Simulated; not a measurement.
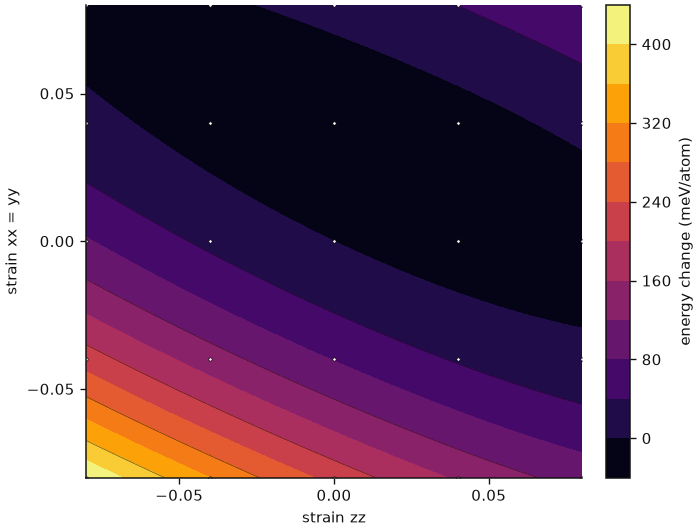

The figure shows the map of the energy change over strain zz and strain xx = yy.

Method: biaxial strain in the xy plane and strain along z of a crystal, fractional coordinates fixed, by plane-wave density functional theory with PAW datasets, free energies less that of the undisturbed cell, pressure positive in compression. Level: r2SCAN, no spin polarisation.

**For which of these solids was it computed?**
A. BaF₂, Fm-3m (No. 225), 19.9 Å³/atom
B. CsI, Pm-3m (No. 221), 47.6 Å³/atom
C. Sc, Fm-3m (No. 225), 23.4 Å³/atom

C, Sc: energy change from −19 meV/atom to 437 meV/atom. The others give: BaF₂, energy change from 0 meV/atom to 290 meV/atom; CsI, energy change from 0 meV/atom to 193 meV/atom.

For BaF₂, limits of the calculation: reference crystal is not relaxed.

For CsI, limits of the calculation: reference crystal is not relaxed.

For Sc, limits of the calculation: reference crystal is not relaxed.

Run times: 75 of the runs behind this (r2SCAN single point) took 3.1 to 20 s of wall time each (median 9 s), on one thread of Arm Neoverse V1. The hosts were shared, and the program was a development build.
